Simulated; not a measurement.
**Two runs on Ta2N**

System: Ta2N (P-3m1, 3 atoms in the cell).
Method of the first run: DFT r2SCAN, scalar-relativistic, plane waves, PAW, no spin polarisation.

The structure derives from a Materials Project entry. Text and figures count atoms from 1; the logs count them from 0 in places.

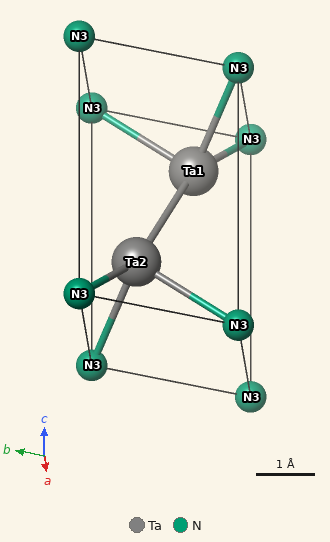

Figure 1. The structure (ball-and-stick view of the cell of the calculation, seen at an oblique angle; atoms are numbered from 1 in the order of the input). An atom can appear more than once, as a periodic image.

**Input, the first run**
```yaml
crystal:
  lattice:
    - [3.0732975851, 0.0, 0.0]
    - [-1.5366487925, 2.6615537821, 0.0]
    - [0.0, 0.0, 4.8954311604]
  atoms:
    - { symbol: Ta, position: [0.6666666667, 0.3333333333, 0.7429737799] }
    - { symbol: Ta, position: [0.3333333333, 0.6666666667, 0.2570262201] }
    - { symbol: "N", position: [0.0, 0.0, 0.0] }
basis:
  ecutwfc: 500
kpoints:
  mp_grid: { grid: [18, 18, 12] }
hamiltonian:
  xc: r2scan
scf:
  occupations: { method: gaussian, width: 0.15 }
output:
  forces: true
  stress: true
  eigenvalues: true
  write_density: true
  write_potential: true
  elf: true
  volumetric_format: npy
```

Launched with:
```bash
dft run input.yaml --threads 1 --pin off --max-ram 2560MiB --backend cpu --events-out ev --progress --plain --runs-dir out
```

Hardware: 1 thread of Intel Xeon @ 2.50GHz (Skylake/Cascade Lake), 189 GiB of memory available, shared host.

**Output, shortened to warnings, some set-up lines, iterations and results (the first run)**
```
Basis set: ecut = 500 eV, 1013 PW (Γ), exchange–correlation on 96×96×144 points (64 copies of the dense FFT grid, shifted against one another)
Symmetry: 12 space group operations
k-points: 394 of 3888
Initial density: superposition of atomic densities (neutral atoms: chi_scale 0, normalization atom), corrected by the library's trained network
[...]
SCF iter   1: F=—  HF=-20276.116037 eV  |F-HF|=—  |Δ(HF+E_count)|=         —  Δρ=8.30e-3  dr2=1.62e-2  dr2_τ=1.51e-1  ethr=1.77e-3  ⟨swp⟩=5.3  Hψ=36637  notcnv=0
SCF iter   2: F=—  HF=-20276.194433 eV  |F-HF|=—  |Δ(HF+E_count)|=   7.84e-2  Δρ=6.16e-3  dr2=1.17e-2  dr2_τ=5.72e-4  ethr=5.22e-5  ⟨swp⟩=2.3  Hψ=15117  notcnv=0
SCF iter   3: F=—  HF=-20276.195925 eV  |F-HF|=—  |Δ(HF+E_count)|=   1.49e-3  Δρ=3.78e-3  dr2=5.08e-3  dr2_τ=1.29e-3  ethr=3.77e-5  ⟨swp⟩=2.0  Hψ=10679  notcnv=0
SCF iter   4: F=—  HF=-20276.195343 eV  |F-HF|=—  |Δ(HF+E_count)|=   5.82e-4  Δρ=1.87e-3  dr2=1.41e-3  dr2_τ=9.75e-5  ethr=1.64e-5  ⟨swp⟩=1.8  Hψ=8365  notcnv=0
SCF iter   5: F=—  HF=-20276.195133 eV  |F-HF|=—  |Δ(HF+E_count)|=   2.10e-4  Δρ=2.00e-4  dr2=1.44e-5  dr2_τ=5.14e-7  ethr=4.56e-6  ⟨swp⟩=2.0  Hψ=10330  notcnv=0
SCF iter   6: F=—  HF=-20276.195146 eV  |F-HF|=—  |Δ(HF+E_count)|=   1.30e-5  Δρ=5.11e-5  dr2=1.14e-6  dr2_τ=6.55e-8  ethr=4.64e-8  ⟨swp⟩=2.0  Hψ=10776  notcnv=0
SCF iter   7: F=—  HF=-20276.195146 eV  |F-HF|=—  |Δ(HF+E_count)|=   2.53e-7  Δρ=2.29e-5  dr2=2.13e-7  dr2_τ=1.39e-8  ethr=3.67e-9  ⟨swp⟩=2.0  Hψ=10497  notcnv=0
SCF iter   8: F=-20276.195146 eV  HF=-20276.195146 eV  |F-HF|=2.68e-9  |Δ(HF+E_count)|=   1.41e-8  Δρ=6.17e-6  dr2=1.39e-8  dr2_τ=9.33e-10  ethr=3.23e-10  ⟨swp⟩=10.2  …
SCF 1 converged in 8 iterations: F = -20276.195146 eV  dr2 = 1.39e-8
SCF converged after 8 iterations
Free energy (F): -20276.195146 eV
Harris-Foulkes:  -20276.195146 eV  (|F-HF|=2.68e-9)
Internal energy: -20276.181840 eV  (E = F + TS)
E sigma→0 (E₀):  -20276.188493 eV
Entropy (-TS):   -0.013306 eV (-4.435 meV/atom)
Fermi energy:    20.049909 eV
--- Per-component energies (eV) ---
  E_band       = -196.072475
  E_kinetic    = 868.277539
  E_local      = -1217.063791  (includes V_loc(G=0)·N_el)
  E_nonlocal   = 73.637805
  E_hartree    = 421.704562
  E_xc         = -470.131052
  E_vxc        = -530.412079  (∫ρ·V_xc dr)
  E_paw        = -16975.055510  (= ΣΔE_a)
  E_vpaw       = -260.915068  (= ΣTr[D̂ρ^β])
  E_aug_tail   = 0.000181  (compensation charges beyond the density's cutoff)
  E_vtau       = 26.993910  (kinetic-family band-sum trace: ∫τ·v_τ [+ j·A + Jᵃ·Aᵃ] dr)
  E_ewald      = -2976.009448
  E_core_change = -1.542125  (= ΣΔE_core)
  E_smearing   = -0.013306  (= −TS)
  E_closure    = 0.000000  (closes the sum)
  Σ components = -20276.195146   (vs F -20276.195146, Δ=0.00e0)
--- Forces (eV/Å), atoms counted from 1 ---
  atom   1  Ta    -0.00000000     0.00000000     0.00196934
  atom   2  Ta     0.00000000    -0.00000000    -0.00196934
  atom   3  N      0.00000000     0.00000000     0.00000000
  max |Σ_I F_I| component: 5.55e-17 eV/Å
--- Stress (GPa, compression-positive) ---
       -0.006714      -0.000000      -0.000000
       -0.000000      -0.006714       0.000000
       -0.000000       0.000000       0.058499
  P = ⅓ Tr σ = 0.0150 GPa (0.150 kbar)
```

For the second run the input was changed thus:
```diff
-  mp_grid: { grid: [18, 18, 12] }
+  mp_grid: { grid: [18, 18, 10] }
```

Predict how the results change.

The free energy of the second run is 0.06 meV per atom lower, which measures how much it depends on this numerical setting. The number of SCF iterations is the same. The irreducible k-points go from 394 to 330.

**Output, shortened to warnings, some set-up lines, iterations and results (the second run)**
```
Basis set: ecut = 500 eV, 1013 PW (Γ), exchange–correlation on 96×96×144 points (64 copies of the dense FFT grid, shifted against one another)
Symmetry: 12 space group operations
k-points: 330 of 3240
Initial density: superposition of atomic densities (neutral atoms: chi_scale 0, normalization atom), corrected by the library's trained network
[...]
SCF iter   1: F=—  HF=-20276.116212 eV  |F-HF|=—  |Δ(HF+E_count)|=         —  Δρ=8.31e-3  dr2=1.62e-2  dr2_τ=1.51e-1  ethr=1.77e-3  ⟨swp⟩=5.3  Hψ=30673  notcnv=0
SCF iter   2: F=—  HF=-20276.194602 eV  |F-HF|=—  |Δ(HF+E_count)|=   7.84e-2  Δρ=6.16e-3  dr2=1.17e-2  dr2_τ=5.71e-4  ethr=5.24e-5  ⟨swp⟩=2.3  Hψ=12677  notcnv=0
SCF iter   3: F=—  HF=-20276.196114 eV  |F-HF|=—  |Δ(HF+E_count)|=   1.51e-3  Δρ=3.80e-3  dr2=5.15e-3  dr2_τ=1.30e-3  ethr=3.77e-5  ⟨swp⟩=2.0  Hψ=8946  notcnv=0
SCF iter   4: F=—  HF=-20276.195513 eV  |F-HF|=—  |Δ(HF+E_count)|=   6.02e-4  Δρ=1.87e-3  dr2=1.42e-3  dr2_τ=9.77e-5  ethr=1.66e-5  ⟨swp⟩=1.9  Hψ=7070  notcnv=0
SCF iter   5: F=—  HF=-20276.195303 eV  |F-HF|=—  |Δ(HF+E_count)|=   2.10e-4  Δρ=2.01e-4  dr2=1.46e-5  dr2_τ=5.32e-7  ethr=4.58e-6  ⟨swp⟩=2.0  Hψ=8645  notcnv=0
SCF iter   6: F=—  HF=-20276.195314 eV  |F-HF|=—  |Δ(HF+E_count)|=   1.10e-5  Δρ=5.15e-5  dr2=1.17e-6  dr2_τ=6.49e-8  ethr=4.71e-8  ⟨swp⟩=2.0  Hψ=9027  notcnv=0  defer=1
SCF iter   7: F=—  HF=-20276.195314 eV  |F-HF|=—  |Δ(HF+E_count)|=   2.55e-7  Δρ=2.31e-5  dr2=2.17e-7  dr2_τ=1.42e-8  ethr=3.76e-9  ⟨swp⟩=2.0  Hψ=8807  notcnv=0  defer=1
SCF iter   8: F=-20276.195314 eV  HF=-20276.195314 eV  |F-HF|=3.00e-9  |Δ(HF+E_count)|=   1.41e-8  Δρ=6.29e-6  dr2=1.46e-8  dr2_τ=9.67e-10  ethr=3.23e-10  ⟨swp⟩=10.2  …
SCF 1 converged in 8 iterations: F = -20276.195314 eV  dr2 = 1.46e-8
SCF converged after 8 iterations
Free energy (F): -20276.195314 eV
Harris-Foulkes:  -20276.195314 eV  (|F-HF|=3.00e-9)
Internal energy: -20276.182441 eV  (E = F + TS)
E sigma→0 (E₀):  -20276.188878 eV
Entropy (-TS):   -0.012873 eV (-4.291 meV/atom)
Fermi energy:    20.050283 eV
--- Per-component energies (eV) ---
  E_band       = -196.074257
  E_kinetic    = 868.276682
  E_local      = -1217.061996  (includes V_loc(G=0)·N_el)
  E_nonlocal   = 73.637425
  E_hartree    = 421.703390
  E_xc         = -470.131217
  E_vxc        = -530.412174  (∫ρ·V_xc dr)
  E_paw        = -16975.055334  (= ΣΔE_a)
  E_vpaw       = -260.914860  (= ΣTr[D̂ρ^β])
  E_aug_tail   = 0.000181  (compensation charges beyond the density's cutoff)
  E_vtau       = 26.993817  (kinetic-family band-sum trace: ∫τ·v_τ [+ j·A + Jᵃ·Aᵃ] dr)
  E_ewald      = -2976.009448
  E_core_change = -1.542125  (= ΣΔE_core)
  E_smearing   = -0.012873  (= −TS)
  E_closure    = 0.000000  (closes the sum)
  Σ components = -20276.195314   (vs F -20276.195314, Δ=0.00e0)
--- Forces (eV/Å), atoms counted from 1 ---
  atom   1  Ta    -0.00000000     0.00000000     0.00211012
  atom   2  Ta     0.00000000    -0.00000000    -0.00211012
  atom   3  N      0.00000000    -0.00000000     0.00000000
  max |Σ_I F_I| component: 1.11e-16 eV/Å
--- Stress (GPa, compression-positive) ---
        0.002192      -0.000000      -0.000000
       -0.000000       0.002192       0.000000
       -0.000000       0.000000       0.035818
  P = ⅓ Tr σ = 0.0134 GPa (0.134 kbar)
```

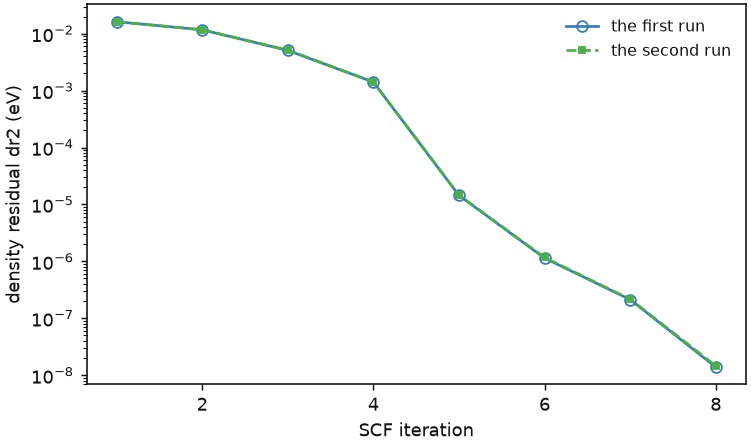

Figure 2. Convergence of the two runs: density residual dr2 against the SCF iteration. The first run takes 8 iterations in all, and the second run takes 8.

**The two runs side by side**

| quantity | the first run | the second run |
| --- | --- | --- |
| outcome | converged | converged |
| free energy per atom (eV) | −6758.7317 | −6758.7318 |
| energy per atom, smearing taken to zero (eV) | −6758.7295 | −6758.7296 |
| gap on the mesh (eV) | 0.00 | 0.00 |
| pressure (GPa) | 0.02 | 0.01 |
| largest force (eV/Å) | 0.002 | 0.002 |
| SCF iterations | 8 | 8 |
| irreducible k-points | 394 | 330 |
| plane waves at Γ | 1013 | 1013 |
| wall time (shared host) | 83 s | 76 s |

For both runs: Spin–orbit coupling is left out, which matters for Ta. The cell holds an odd number of electrons but the run has no spin polarisation.
